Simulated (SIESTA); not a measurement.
# ScCd: 7 runs along one coordinate

System: ScCd (Pm-3m, 2 atoms in the cell).
Method: Kohn-Sham DFT of a periodic cell, PBE, PseudoDojo 0.4 standard, converted to PSML, no spin polarisation (SIESTA 5.4.2).

The 7 runs differ only in the geometry, by an even scaling of the cell at fixed fractional positions. The structure derives from a Materials Project entry.

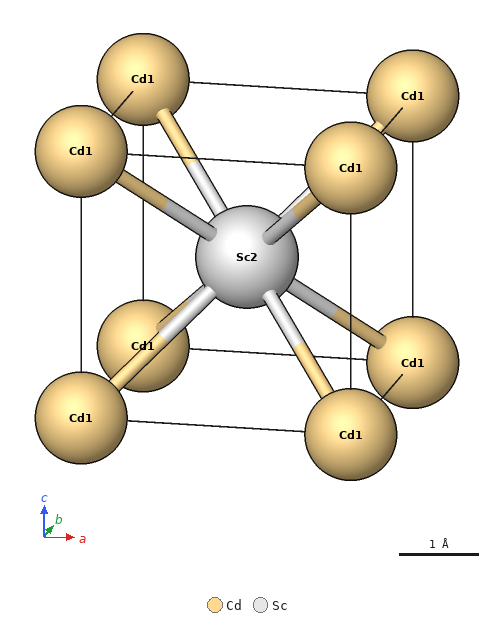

Figure 1. The structure of run 4 (ball-and-stick view of the cell of the calculation, seen slightly off an axis; atoms are numbered from 1 in the order of the input).

## Input of run 4
```
SystemName                      ScCd
SystemLabel                     ScCd
NumberOfSpecies                 2
NumberOfAtoms                   2
%block ChemicalSpeciesLabel
  1  48 Cd
  2  21 Sc
%endblock ChemicalSpeciesLabel

LatticeConstant                 1.0 Ang
%block LatticeVectors
     3.5262555900     0.0000000000     0.0000000000
     0.0000000000     3.5262555900     0.0000000000
     0.0000000000     0.0000000000     3.5262555900
%endblock LatticeVectors
AtomicCoordinatesFormat         Ang
%block AtomicCoordinatesAndAtomicSpecies
     0.0000000000     0.0000000000     0.0000000000  1
     1.7631277950     1.7631277950     1.7631277950  2
%endblock AtomicCoordinatesAndAtomicSpecies

%block kgrid.MonkhorstPack
    8   0   0  0.0
    0   8   0  0.0
    0   0   8  0.0
%endblock kgrid.MonkhorstPack
XC.Functional                   GGA
XC.Authors                      PBE
PAO.BasisSize                   DZP
PAO.EnergyShift                 0.002 Ry
Mesh.Cutoff                     800 Ry
OccupationFunction              FD
ElectronicTemperature           0.05 eV
MaxSCFIterations                120
SCF.MustConverge                false
SCF.Mixer.Method                Pulay
SCF.Mixer.Weight                0.25
SCF.Mixer.History               8
SCF.DM.Tolerance                5.0e-05
SCF.H.Tolerance                 1.0e-03 eV
WriteForces                     true
Charge.Mulliken                 end
Charge.Hirshfeld                end
Charge.Voronoi                  end
SaveRho                         true
SaveElectrostaticPotential      true
%block PAO.Basis
  Sc 5
  n=3 0 1
    3.435
  n=4 0 2
    9.500 0.000
  n=3 1 1
    3.937
  n=4 1 1
    9.500
  n=3 2 2
    7.415 0.000
%endblock PAO.Basis
```

Command:
```bash
siesta < ScCd.fdf > ScCd.out 2>&1
```

Run 5 has the same physical settings and fractional positions; its lattice vectors (Å) are:
```
   3.549609    0.000000    0.000000
   0.000000    3.549609    0.000000
   0.000000    0.000000    3.549609
```

## Results, with one run withheld

| run | volume per atom (Å³) | free energy per atom, from the lowest run given (meV) | pressure (GPa) |
| --- | --- | --- | --- |
| 1 | 20.608 | 28.59 | 6.25 |
| 2 | 21.047 | 14.20 | 4.31 |
| 3 | 21.485 | 4.84 | 2.57 |
| 4 | 21.924 | 0.00 | 1.00 |
| 5 | 22.362 | ? | ? |
| 6 | 22.801 | 2.05 | −1.69 |
| 7 | 23.239 | 8.29 | −2.82 |

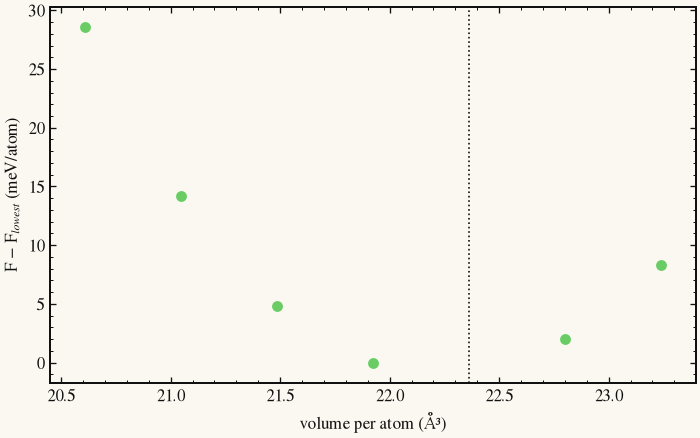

Figure 2. Free energy per atom of the runs given; the dotted line marks run 5.

Fit the runs given and predict run 5.

A cubic polynomial in V^(−2/3) (the Birch–Murnaghan form), fitted to the 6 runs given, misses them by at most 0.02 meV per atom. With x = V^(−2/3) − 0.12807 Å⁻², it reads F = 0.75686 + 2185.3 x + 6.8636e+05 x² + 2.4701e+05 x³ (meV per atom). At run 5 it gives −0.82 meV per atom, and the run itself gives −0.81. The slope of the fit gives a pressure −dF/dV of −0.40 GPa there, and the run prints −0.38 GPa. The fit has its minimum at 22.232 Å³ per atom, where V d²F/dV² gives 70.2 GPa: the bulk modulus at this level, since symmetry fixes the shape and the positions.

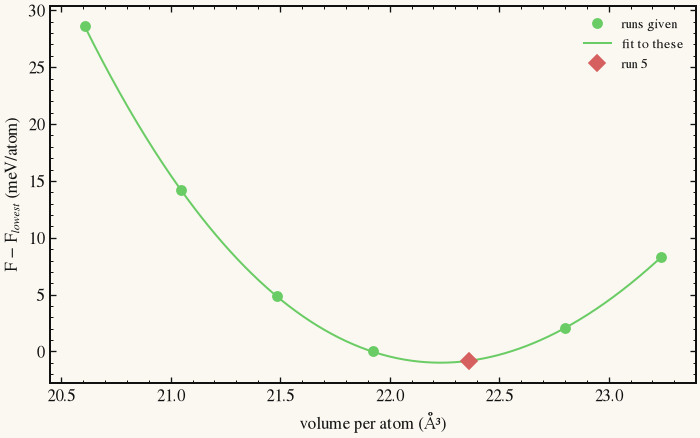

Figure 3. The fit and the withheld run.

## Some lines of the output (run 5)
```
[...]
outcell: Cell volume (Ang**3)        :     44.7241
stepf: Fermi-Dirac step function
siesta: Etot    =     -6086.603550
siesta: FreeEng =     -6086.625512
        iscf     Eharris(eV)        E_KS(eV)     FreeEng(eV)     dDmax    Ef(eV) dHmax(eV)
siesta: E_KS(eV) =            -6088.0332
siesta: E_KS - E_eggbox =     -6088.0332
siesta: Etot    =     -6088.033229
siesta: FreeEng =     -6088.052308
siesta:         Fermi =      -4.751040
siesta: Cell volume =         44.724092 Ang**3
    Orbital volume contribution        =           3.034305 eV
```

Notes: Points of doubt noted for this run: mulliken charges of long orbitals. With a small basis of atomic orbitals these values can differ much from converged plane-wave results.

Timing: 7 timed runs behind this (PBE single point; inputs of 2 atoms) took 2 to 2.2 min of wall time each (median 2.1 min), on one thread of Arm Neoverse N1. Launch command of the longest: `siesta ScCd.fdf > ScCd.out 2>&1`. The hosts were shared, so the times are rough.
